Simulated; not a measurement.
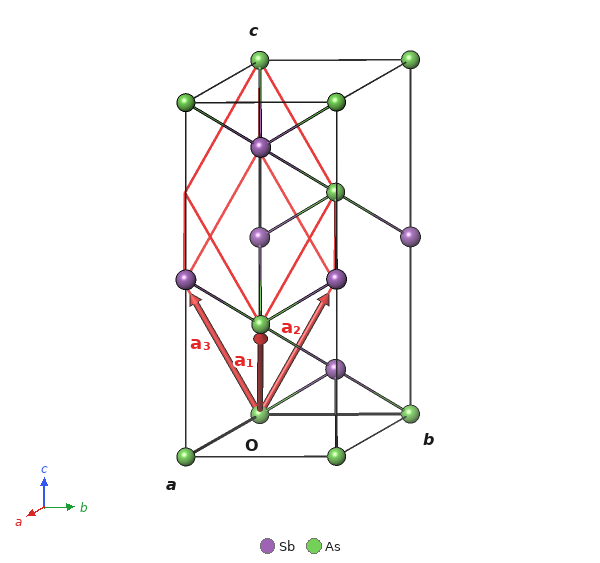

The conventional cell (thin) and a primitive cell (coloured, vectors a₁, a₂, a₃). Crystal: SbAs, a calculation's input that goes back to an entry of the Crystallography Open Database (an earlier step may have relaxed or displaced it). Geometry calculated from the standardised cell; symmetry tolerance 0.002 Å.

a = 4.086 Å, b = 4.086 Å, c = 10.150 Å, α = 90.00°, β = 90.00°, γ = 120.00°.

### What is the centring, and how are the primitive vectors built?

R, rhombohedral (trigonal, hexagonal axes), with lattice points at (0, 0, 0), (2/3, 1/3, 1/3), (1/3, 2/3, 2/3). a₁ = 2/3 a + 1/3 b + 1/3 c; a₂ = −1/3 a + 1/3 b + 1/3 c; a₃ = −1/3 a − 2/3 b + 1/3 c.

### Give the primitive cell's size and content.

Edges 4.125, 4.125, 4.125 Å; angles 59.38°, 59.38°, 59.38°; volume 48.92 Å³, 1/3 of the conventional cell; 2 of its 6 atoms.

Time and hardware: the PBE single point behind this (2 atoms in its input) took 0.72 s of wall time on 4 threads (processor not recorded). The program was a development build.
